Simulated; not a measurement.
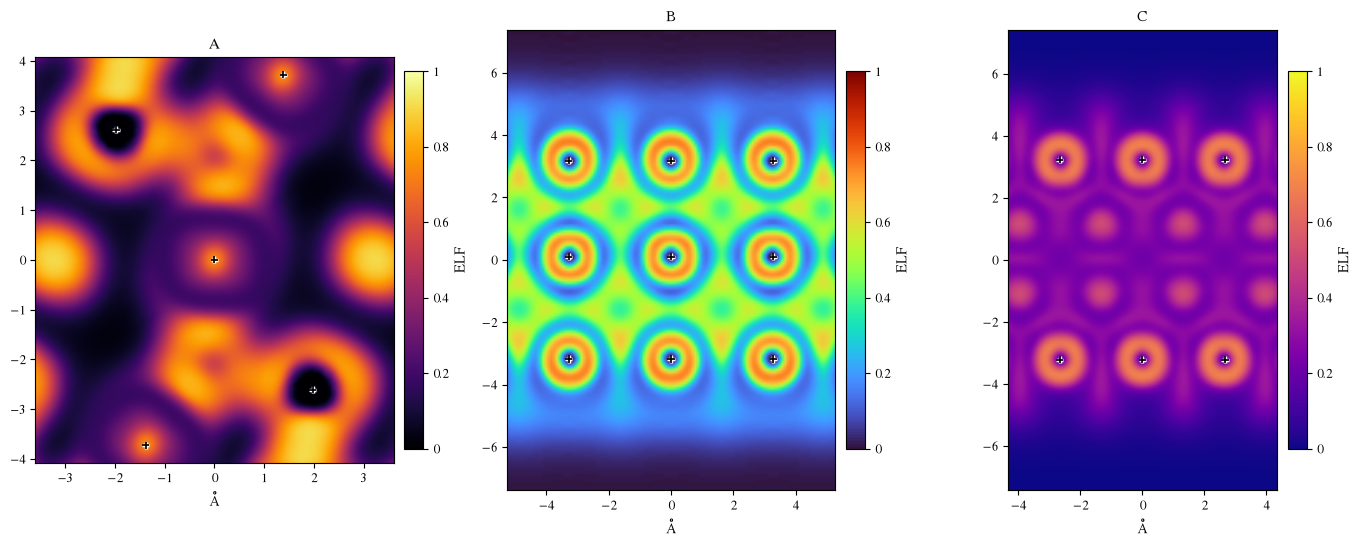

The electron localisation function of 3 systems, each on a plane through atoms (crosses mark nuclei in the plane).

All numbers below come from DFT PBEsol, scalar-relativistic, plane waves, PAW.

System 1: Ta (slab), the (010) plane of the calculation cell, a cut from vacuum to vacuum. Relaxed with some atoms or directions held in place (force components of up to 1.5 eV/Å remain); computed without spin polarisation.

```yaml
crystal:
  lattice:
    - [3.28052, 0.00000, 0.00000]
    - [0.00000, 3.28052, 0.00000]
    - [0.00000, 0.00000, 23.56104]
  atoms:
    - { symbol: Ta, position: [0.50000, 0.50000, 0.36077] }
    - { symbol: Ta, position: [0.00000, 0.00000, 0.43038] }
    - { symbol: Ta, position: [0.50000, 0.50000, 0.50029] }
    - { symbol: Ta, position: [0.00000, 0.00000, 0.57102] }
    - { symbol: Ta, position: [0.50000, 0.50000, 0.63087] }
```

System 2: Ru (slab), the (010) plane of the calculation cell, a cut from vacuum to vacuum. Relaxed with some atoms or directions held in place (force components of up to 0.8 eV/Å remain); computed without spin polarisation.

```yaml
crystal:
  lattice:
    - [2.66498, 0.00000, 0.00000]
    - [-1.33249, 2.30794, 0.00000]
    - [0.00000, 0.00000, 23.52784]
  atoms:
    - { symbol: Ru, position: [0.66667, 0.33333, 0.36127] }
    - { symbol: Ru, position: [0.33333, 0.66667, 0.45376] }
    - { symbol: Ru, position: [0.00000, 0.00000, 0.54621] }
    - { symbol: Ru, position: [0.66667, 0.33333, 0.63516] }
```

System 3: NiP2, the (011) plane of the conventional cell. Space group C2/c; computed pressure about −5 GPa in this cell; computed without spin polarisation.

```
CELL_PARAMETERS angstrom
6.50328 0.00000 0.04896
0.00000 5.60951 0.00000
-2.80037 0.00000 4.88208
ATOMIC_POSITIONS crystal
Ni 0.25000 0.75000 0.50000
Ni 0.75000 0.25000 0.50000
Ni 0.25000 0.25000 0.00000
Ni 0.75000 0.75000 0.00000
P 0.30416 0.38533 0.66686
P 0.80416 0.88533 0.66686
P 0.19584 0.88533 0.83314
P 0.69584 0.38533 0.83314
P 0.19584 0.11467 0.33314
P 0.69584 0.61467 0.33314
P 0.30416 0.61467 0.16686
P 0.80416 0.11467 0.16686
```

Question: Match each panel to its system.

Answer: Panel A is system 3, NiP2: the plane holds Ni and P. Panel B is system 1, Ta: the plane holds Ta. Ta–Ta (3.08 Å): the ELF is about 0.40 at the midpoint. Panel C is system 2, Ru: the plane holds Ru. Ru–Ru (2.66 Å): the ELF is about 0.30 at the midpoint.

Wall-clock times: PBEsol relaxation (2 runs, 4 to 5 atoms), 41 s to 3.9 min each; PBEsol single point (6 atoms), 2.3 min. They ran on one thread of Intel Xeon at 2.5 GHz (Skylake/Cascade Lake), where recorded. Launch command of the longest: `dft run input.yaml --threads 1 --pin off --max-ram 2560MiB --backend cpu --events-out ev --progress --plain --runs-dir out`. This isn't a like-for-like benchmark. Some hosts were shared, so the times are rough. The program was a development build.
